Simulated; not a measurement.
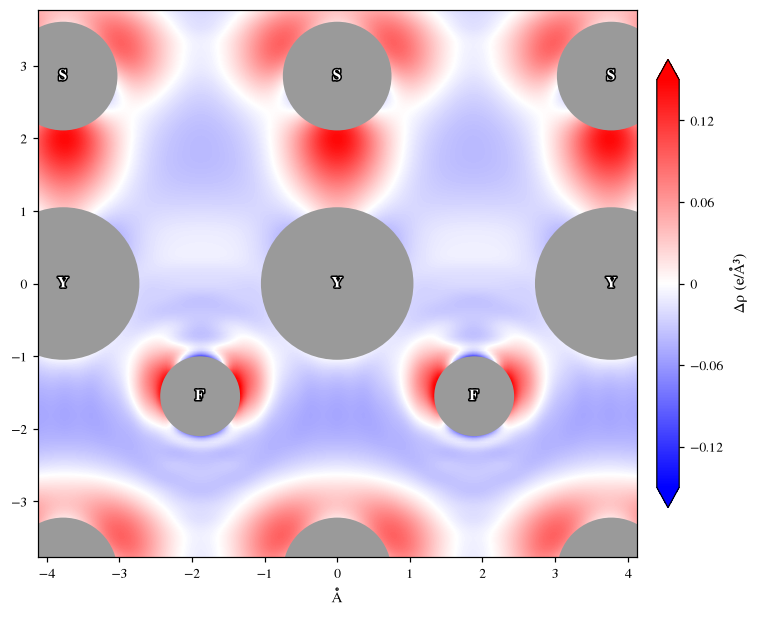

*YSF. Density of the crystal less the densities of its Y sublattice and of the rest (S and F), each computed alone with the atoms in place (the rest with spin, the Y sublattice without): a map on the (010) plane of the conventional cell, with grey discs over the atomic cores. Cores are masked to 1.0 Å (Y), 0.7 Å (S) and 0.6 Å (F).*

Space group P4/nmm. The cell comes from a database of computed structures, not from a measurement.

Level of theory: DFT r2SCAN, scalar-relativistic, plane waves, PAW.

In a PAW calculation such maps are meaningful between the atoms, not at the nuclei.

Which way does charge flow, and where does it go?

Over the whole cell, outside the masked cores, the largest gain lies at the edge of the masked cores of S and F, and the largest loss lies at the edge of the masked core of F.
About 0.7 e is rearranged for each Y atom.
By Bader's partition Y carries +2.16 e, so it gives electrons to the rest.

What is E(crystal) − E(Y sublattice) − E(rest) for each Y atom?

E(crystal) − E(Y sublattice) − E(rest) is −13.3 eV for each Y atom (negative: bound). The references are the frozen sublattices, not the elements, so this isn't a formation energy. A moment in a sublattice run without spin would make it less negative.

Timing: 3 timed runs behind this (inputs of 2 to 6 atoms) took 16 to 68 s of wall time each, on 2 threads of Arm Neoverse N1. Launch command: `dft run input.yaml --threads 2 --pin off --max-ram 4096MiB --backend cpu --events-out ev --progress --plain --runs-dir out`. The hosts were shared, and the program was a development build.
